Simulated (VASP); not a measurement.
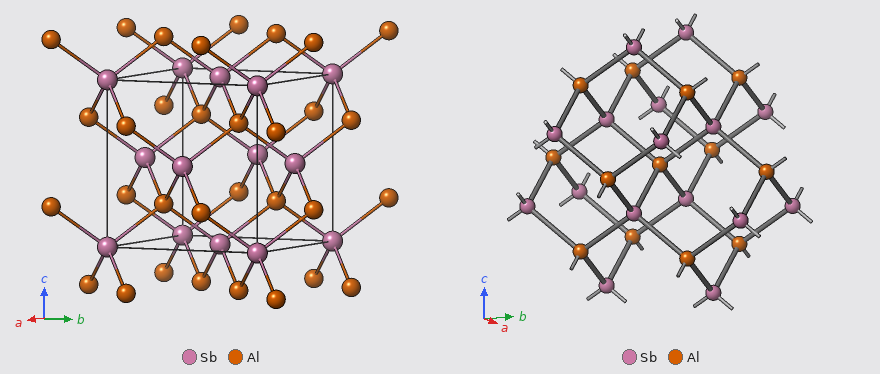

Left: the structure. Right: its underlying net. Nodes are coloured by element. Edges to nodes outside the piece are drawn as stubs.

AlSb (space group F-43m, No. 216): an entry of the Crystallography Open Database, as set up for an electronic-structure calculation.

Bonds are taken as Al–Sb below 3 Å; no other contact counts. The graph is simplified in the usual way: terminal and isolated atoms are pruned, two-connected atoms become edges.

The result is a uninodal 4-connected, three-periodic net: Sb and Al are 4-connected nodes. It is the dia net, known from diamond, zinc blende and cristobalite. It is a single net, without interpenetration.

```
     node  links  point symbol             coordination sequence
Sb and Al      4            6⁶  4 12 24 42 64 92 124 162 204 252
```

Timing: the PBE single point behind this (2 atoms in its input) took 14 s on one MPI rank of Intel Xeon Platinum 8375C (Ice Lake). Launch command: `mpirun -np 1 vasp_std > vasp.out`. The host was shared, so the time is rough.
